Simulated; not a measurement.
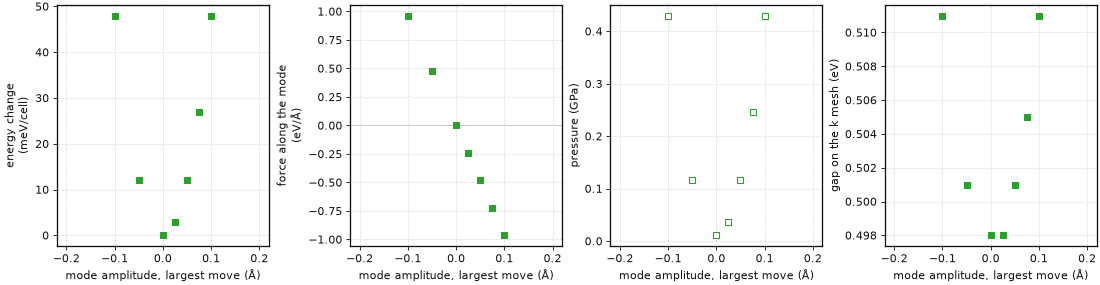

The picture above shows the energy change, force along the mode, pressure and gap on the k mesh against mode amplitude for SnO, space group P4/nmm (No. 129).

The given structure:
```
CELL_PARAMETERS angstrom
3.86817 0.00000 0.00000
0.00000 3.86817 0.00000
0.00000 0.00000 5.06728
ATOMIC_POSITIONS crystal
Sn 0.00000 0.50000 0.22874
Sn 0.50000 0.00000 0.77126
O 0.00000 0.00000 0.00000
O 0.50000 0.50000 0.00000
```

Displacement pattern for amplitude 1 (x, y, z for each atom, in the order of the cell):
| atom | x | y | z |
| --- | --- | --- | --- |
| Sn1 | 0.71 | 0.71 | 0.00 |
| Sn2 | −0.71 | −0.71 | 0.00 |
| O3 | −0.07 | 0.07 | 0.00 |
| O4 | 0.07 | −0.07 | 0.00 |

Computed with an electronic-structure code: a normal mode of the cell frozen into a crystal at growing amplitude, by plane-wave density functional theory with PAW datasets, free energies less that of the undisturbed cell, pressure positive in compression; scalar-relativistic. Level: PBE, no spin polarisation.

| setting | value |
| --- | --- |
| wave cutoff | 420 eV |
| k mesh | 10×10×8 |
| occupations | Gaussian |
| smearing width | 0.05 eV |
| k shift | (0, 0, 0) (mesh steps) |
| start | relaxed |

The points at mode amplitude −0.15, −0.05, 0.1 and 0.2 follow from computed ones by symmetry.

The points at mode amplitude −0.200 Å, −0.150 Å, 0.125 Å, 0.150 Å, 0.175 Å and 0.200 Å are left out of the plot. What values does the calculation give there?

```tsv
mode amplitude, largest move (Å)	energy change (meV/cell)	force along the mode (eV/Å)	pressure (GPa)	gap on the k mesh (eV)
-0.200	194.4	1.98	1.681	0.550
-0.150	108.6	1.46	0.953	0.528
0.125	75.2	-1.21	0.666	0.519
0.150	108.6	-1.46	0.953	0.528
0.175	148.3	-1.72	1.291	0.538
0.200	194.4	-1.98	1.681	0.550
```

Timing: 9 of the runs behind this (PBE single point; inputs of 4 atoms) needed 13 to 30 s of wall time each (median 27 s), on 2 threads of Intel Xeon at 2.5 GHz (Skylake/Cascade Lake). Launch command: `dft run input.yaml --threads 2 --pin off --max-ram 5120MiB --backend cpu --events-out ev --progress --plain --runs-dir out`. The hosts were shared with other jobs. The program was a development build.
